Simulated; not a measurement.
Cell and atoms:

```
Sc F
1.0
     5.70282    0.00000    0.00000
    -2.85141    4.93878    0.00000
     0.00000    0.00000   13.96007
Sc F
6 18
Direct
  0.33333 0.66667 0.16667
  0.00000 0.00000 0.00000
  0.00000 0.00000 0.50000
  0.66667 0.33333 0.33333
  0.66667 0.33333 0.83333
  0.33333 0.66667 0.66667
  0.47658 0.47658 0.25000
  0.00000 0.52342 0.25000
  0.52342 0.00000 0.25000
  0.19008 0.85675 0.08333
  0.66667 0.80992 0.08333
  0.14325 0.33333 0.08333
  0.14325 0.80992 0.58333
  0.66667 0.85675 0.58333
  0.19008 0.33333 0.58333
  0.85675 0.19008 0.41667
  0.33333 0.14325 0.41667
  0.80992 0.66667 0.41667
  0.80992 0.14325 0.91667
  0.33333 0.19008 0.91667
  0.85675 0.66667 0.91667
  0.52342 0.52342 0.75000
  0.00000 0.47658 0.75000
  0.47658 0.00000 0.75000
```

### Describe what this structure looks like.

The solid is ScF₃. The structure has R-3c (No. 167) symmetry and a rhombohedral (trigonal R) lattice. The cell has 24 atoms, namely 6 Sc, 18 F. The neighbours of Sc are six F in an octahedral arrangement at 2.02 Å. Each F has two Sc in a nearly linear arrangement at 2.02 Å. The bonds build a three-dimensional framework.

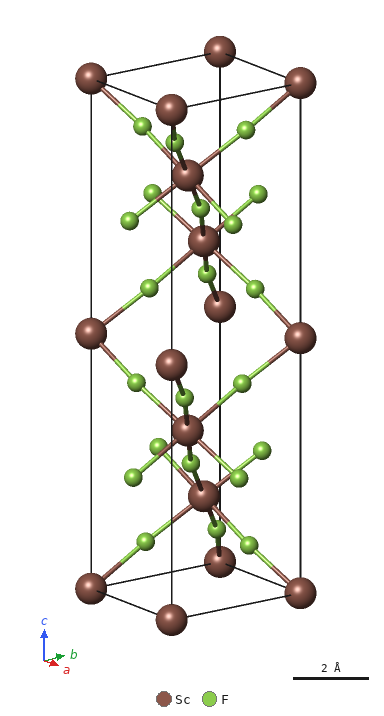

Ball-and-stick representation of a periodic structure, projected slightly off an axis. The edges of the conventional unit cell are marked.

It goes back to a structure listed in the Materials Project. Earlier steps of the study may have refined or changed the cell and positions. The program was used for an electronic-structure calculation on it.

Run time: a run of the PBE single point behind this (8 atoms in its input) needed 1.2 s of wall time on 4 threads of Intel Xeon 6975P-C (Granite Rapids), with a peak memory of 0.54 GiB. The command was `dft run input.yaml --threads 4 --pin off --max-ram 5120MiB --backend cpu --events-out ev --progress --plain --runs-dir out`. The host was shared, and the program was a development build.
